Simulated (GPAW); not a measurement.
# Zn2SeS (P-4m2) in GPAW: a series of runs

The runs below take Zn2SeS through relaxation of cell and atoms, with PBEsol.

Program: GPAW 26.7.0. These are calculated values, not measurements. Logs are shortened: lines on timing, memory, paths and dates and some standing lists are left out, and cuts for length are marked. The log counts tension as positive stress, the text compression.

## (1) Starting point

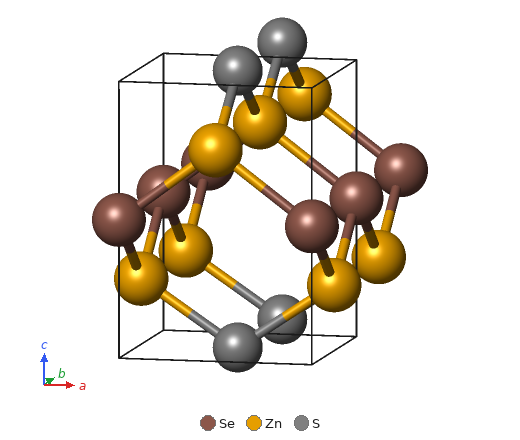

The structure, seen slightly off an axis (selenium brown, zinc amber, sulfur grey).

The cell comes from a database or a generator and needn't be the stable form of this composition.

## (2) Relaxation of cell and atoms, PBEsol

File run.py:

```python
from ase import Atoms
from ase.filters import FrechetCellFilter
from ase.io import write
from ase.optimize import BFGS
from gpaw import GPAW, PW, setup_paths

setup_paths.insert(0, '.')

atoms = Atoms(['Se', 'Zn', 'Zn', 'S'],
              cell=[[3.90928706, 0.0, 0.0],
                    [0.0, 3.90928706, 0.0],
                    [0.0, 0.0, 5.52211514]],
              scaled_positions=[[0.0, 0.0, 0.5],
                                [0.0, 0.5, 0.23693637],
                                [0.5, 0.0, 0.76306363],
                                [0.5, 0.5, 0.0]],
              pbc=True)

calc = GPAW(mode=PW(600),
            xc='PBEsol',
            kpts={'size': (5, 5, 4), 'gamma': True},
            occupations={'name': 'fermi-dirac', 'width': 0.05},
            nbands=31,
            convergence={'density': 1e-05, 'forces': 0.0001},
            maxiter=150,
            txt='gpaw.txt')
atoms.calc = calc
opt = BFGS(FrechetCellFilter(atoms), trajectory='relax.traj', logfile='-')
done = opt.run(fmax=0.02, steps=60)
calc.write('gs.gpw')
write('result.traj', atoms)
print('Converged:', done)
print('Cell:', atoms.cell.cellpar().round(4))
print('Volume:', round(atoms.get_volume(), 4))
print(atoms.get_scaled_positions().round(5))
```

Potentials or basis: PAW data sets generated in the run's folder for this functional, pw.

Started as:

```
> gpaw-setup -f PBEsol S Se Zn
> OMP_NUM_THREADS=1 python run.py
```

gpaw.txt:

```text
__  _  _
 | _ |_)|_||  |
 |__||  | ||/\| - 26.7.0

Input parameters:
  mode=PW(ecut=600.0),
  convergence={'density': 1e-05, 'forces': 0.0001},
  kpts=MonkhorstPack(size=(5, 5, 4), gamma=True),
  maxiter=150,
  nbands=31,
  occupations=Occupations(name='fermi-dirac', width=0.05),
  xc=XC(name='PBEsol')

Diagonalizing LCAO Hamiltonian
Converting LCAO to pw mode
   .---------.
  /|         |
 * |         |
 | |         |
 | |  Zn     |
 | |         |
 Sen         |
 | .---------.
 |/    S    /
 *---------*

Atoms  # Å, Bohr magnetons
|   | symbol |        x |        y |        z |    initial magnetic moments |
|---|--------|----------|----------|----------|-----------------------------|
| 0 |     Se | 0.000000 | 0.000000 | 2.761058 | ( 0.0000,  0.0000,  0.0000) |
| 1 |     Zn | 0.000000 | 1.954644 | 1.308390 | ( 0.0000,  0.0000,  0.0000) |
| 2 |     Zn | 1.954644 | 0.000000 | 4.213725 | ( 0.0000,  0.0000,  0.0000) |
| 3 |      S | 1.954644 | 1.954644 | 0.000000 | ( 0.0000,  0.0000,  0.0000) |

Unit cell  # Å
| periodic |        x |        y |        z |  lengths |    angles |
|----------|----------|----------|----------|----------|-----------|
|      yes | 3.909287 | 0.000000 | 0.000000 | 3.909287 | 90.000000 |
|      yes | 0.000000 | 3.909287 | 0.000000 | 3.909287 | 90.000000 |
|      yes | 0.000000 | 0.000000 | 5.522115 | 5.522115 | 90.000000 |

Number of symmetries: 8
Symmetry operations  # r_c * U_cc + t_c -> r_c
|   | kind |            matrix            |
|---|------|------------------------------|
| 0 |  E   |  1, 0, 0,  0, 1, 0,  0, 0, 1 |
| 1 |  σ   |  1, 0, 0,  0,-1, 0,  0, 0, 1 |
| 2 |  C2  |  0, 1, 0,  1, 0, 0,  0, 0,-1 |
| 3 |  S4  |  0, 1, 0, -1, 0, 0,  0, 0,-1 |
| 4 |  S4  |  0,-1, 0,  1, 0, 0,  0, 0,-1 |
| 5 |  C2  |  0,-1, 0, -1, 0, 0,  0, 0,-1 |
| 6 |  σ   | -1, 0, 0,  0, 1, 0,  0, 0, 1 |
| 7 |  C2  | -1, 0, 0,  0,-1, 0,  0, 0, 1 |
[... 215 lines left out ...]
Gap: 1.488 eV
Transition (v -> c):
  (s=0, k=0, n=17, [0.00, 0.00, 0.00]) -> (s=0, k=0, n=18, [0.00, 0.00, 0.00])
No difference between direct/indirect transitions

Stress tensor  # eV/Ang^3
|         x |        y |         z |
|-----------|----------|-----------|
|  0.007256 | 0.000000 | -0.000000 |
|  0.000000 | 0.007256 |  0.000000 |
| -0.000000 | 0.000000 |  0.007744 |

Forces  # eV/Ang
|        x |       y |        z |
|----------|---------|----------|
|  0.00000 | 0.00000 |  0.00000 |  # Se   0
|  0.00000 | 0.00000 | -0.00070 |  # Zn   1
| -0.00000 | 0.00000 |  0.00070 |  # Zn   2
|  0.00000 | 0.00000 |  0.00000 |  # S    3

Interpolating wave functions to new cell

            Zn

       SeZn

              S

Atoms  # Å, Bohr magnetons
|   | symbol |        x |        y |        z |    initial magnetic moments |
|---|--------|----------|----------|----------|-----------------------------|
| 0 |     Se | 0.000000 | 0.000000 | 2.759447 | ( 0.0000,  0.0000,  0.0000) |
| 1 |     Zn | 0.000000 | 1.953575 | 1.307617 | ( 0.0000,  0.0000,  0.0000) |
| 2 |     Zn | 1.953575 | 0.000000 | 4.211277 | ( 0.0000,  0.0000,  0.0000) |
| 3 |      S | 1.953575 | 1.953575 | 0.000000 | ( 0.0000,  0.0000,  0.0000) |

Unit cell  # Å
| periodic |        x |        y |        z |  lengths |    angles |
|----------|----------|----------|----------|----------|-----------|
|      yes | 3.907150 | 0.000000 | 0.000000 | 3.907150 | 90.000000 |
|      yes | 0.000000 | 3.907150 | 0.000000 | 3.907150 | 90.000000 |
|      yes | 0.000000 | 0.000000 | 5.518894 | 5.518894 | 90.000000 |

Number of symmetries: 8
Symmetry operations  # r_c * U_cc + t_c -> r_c
|   | kind |            matrix            |
|---|------|------------------------------|
| 0 |  E   |  1, 0, 0,  0, 1, 0,  0, 0, 1 |
| 1 |  σ   |  1, 0, 0,  0,-1, 0,  0, 0, 1 |
| 2 |  C2  |  0, 1, 0,  1, 0, 0,  0, 0,-1 |
| 3 |  S4  |  0, 1, 0, -1, 0, 0,  0, 0,-1 |
| 4 |  S4  |  0,-1, 0,  1, 0, 0,  0, 0,-1 |
| 5 |  C2  |  0,-1, 0, -1, 0, 0,  0, 0,-1 |
| 6 |  σ   | -1, 0, 0,  0, 1, 0,  0, 0, 1 |
| 7 |  C2  | -1, 0, 0,  0,-1, 0,  0, 0, 1 |
[... 212 lines left out ...]
Gap: 1.494 eV
Transition (v -> c):
  (s=0, k=0, n=17, [0.00, 0.00, 0.00]) -> (s=0, k=0, n=18, [0.00, 0.00, 0.00])
No difference between direct/indirect transitions

Stress tensor  # eV/Ang^3
|        x |        y |        z |
|----------|----------|----------|
| 0.006558 | 0.000000 | 0.000000 |
| 0.000000 | 0.006558 | 0.000000 |
| 0.000000 | 0.000000 | 0.007040 |

Forces  # eV/Ang
|       x |       y |        z |
|---------|---------|----------|
| 0.00000 | 0.00000 |  0.00000 |  # Se   0
| 0.00000 | 0.00000 | -0.00150 |  # Zn   1
| 0.00000 | 0.00000 |  0.00150 |  # Zn   2
| 0.00000 | 0.00000 |  0.00000 |  # S    3

Interpolating wave functions to new cell

            Zn

       SeZn

              S

Atoms  # Å, Bohr magnetons
|   | symbol |         x |        y |         z |    initial magnetic moments |
|---|--------|-----------|----------|-----------|-----------------------------|
| 0 |     Se | -0.000000 | 0.000000 |  2.744229 | ( 0.0000,  0.0000,  0.0000) |
| 1 |     Zn | -0.000000 | 1.943537 |  1.300184 | ( 0.0000,  0.0000,  0.0000) |
| 2 |     Zn |  1.943537 | 0.000000 |  4.188274 | ( 0.0000,  0.0000,  0.0000) |
| 3 |      S |  1.943537 | 1.943537 | -0.000000 | ( 0.0000,  0.0000,  0.0000) |

Unit cell  # Å
| periodic |         x |         y |         z |  lengths |    angles |
|----------|-----------|-----------|-----------|----------|-----------|
|      yes |  3.887073 | -0.000000 | -0.000000 | 3.887073 | 90.000000 |
|      yes |  0.000000 |  3.887073 |  0.000000 | 3.887073 | 90.000000 |
|      yes | -0.000000 |  0.000000 |  5.488458 | 5.488458 | 90.000000 |

Number of symmetries: 8
Symmetry operations  # r_c * U_cc + t_c -> r_c
|   | kind |            matrix            |
|---|------|------------------------------|
| 0 |  E   |  1, 0, 0,  0, 1, 0,  0, 0, 1 |
| 1 |  σ   |  1, 0, 0,  0,-1, 0,  0, 0, 1 |
| 2 |  C2  |  0, 1, 0,  1, 0, 0,  0, 0,-1 |
| 3 |  S4  |  0, 1, 0, -1, 0, 0,  0, 0,-1 |
| 4 |  S4  |  0,-1, 0,  1, 0, 0,  0, 0,-1 |
| 5 |  C2  |  0,-1, 0, -1, 0, 0,  0, 0,-1 |
| 6 |  σ   | -1, 0, 0,  0, 1, 0,  0, 0, 1 |
| 7 |  C2  | -1, 0, 0,  0,-1, 0,  0, 0, 1 |
[... 214 lines left out ...]
Gap: 1.557 eV
Transition (v -> c):
  (s=0, k=0, n=17, [0.00, 0.00, 0.00]) -> (s=0, k=0, n=18, [0.00, 0.00, 0.00])
No difference between direct/indirect transitions

Stress tensor  # eV/Ang^3
|         x |         y |         z |
|-----------|-----------|-----------|
| -0.000295 |  0.000000 | -0.000000 |
|  0.000000 | -0.000295 |  0.000000 |
| -0.000000 |  0.000000 |  0.000133 |

Forces  # eV/Ang
|        x |       y |        z |
|----------|---------|----------|
|  0.00000 | 0.00000 |  0.00000 |  # Se   0
| -0.00000 | 0.00000 | -0.00787 |  # Zn   1
|  0.00000 | 0.00000 |  0.00787 |  # Zn   2
|  0.00000 | 0.00000 |  0.00000 |  # S    3

# Writing to gs.gpw (mode='')
```

It took 2.2 min on 1 thread of Arm Neoverse N1, shared host; peak memory 0.24 GiB.

What came out:

```
Free energy                            : -14.4598 eV
Relaxed volume                         : 20.73 Å³/atom
Relaxed cell                           : a = 3.887 Å, b = 3.887 Å, c = 5.488 Å, α = 90.00°, β = 90.00°, γ = 90.00°
Space group after relaxing (to 0.05 Å) : P-4m2 (No. 115)
Energy gained by relaxing              : 1.3 meV/atom
Ionic steps                            : 3
Pressure after relaxing                : 0.0 GPa
Largest force after relaxing           : 0.008 eV/Å
Band gap on the k mesh                 : 1.56 eV, direct
```

Forces on the atoms (eV/Å):
```
Se   0.000  0.000  0.000
Zn   0.000  0.000 -0.008
Zn   0.000  0.000  0.008
S    0.000  0.000  0.000
```

The path:
```
step  energy change (eV)  largest force (eV/Å)  pressure (GPa)  volume (Å³)
   1              0.0000                0.0007           -1.19        84.39
   2             -0.0010                0.0015           -1.08        84.25
   3             -0.0051                0.0079            0.02        82.93
```

Final structure:
```cif
data_structure
_symmetry_space_group_name_H-M 'P 1'
_symmetry_Int_Tables_number 1
_cell_length_a 3.8871
_cell_length_b 3.8871
_cell_length_c 5.4885
_cell_angle_alpha 90.000
_cell_angle_beta 90.000
_cell_angle_gamma 90.000
_cell_volume 82.93
loop_
_atom_site_label
_atom_site_type_symbol
_atom_site_fract_x
_atom_site_fract_y
_atom_site_fract_z
_atom_site_occupancy
Se1 Se 0.00000 0.00000 0.50000 1
Zn1 Zn 0.00000 0.50000 0.23689 1
Zn2 Zn 0.50000 0.00000 0.76311 1
S1 S 0.50000 0.50000 0.00000 1
```

Caveat: later steps reuse the first step's grids.

(Part 1 of 2 ends here.)
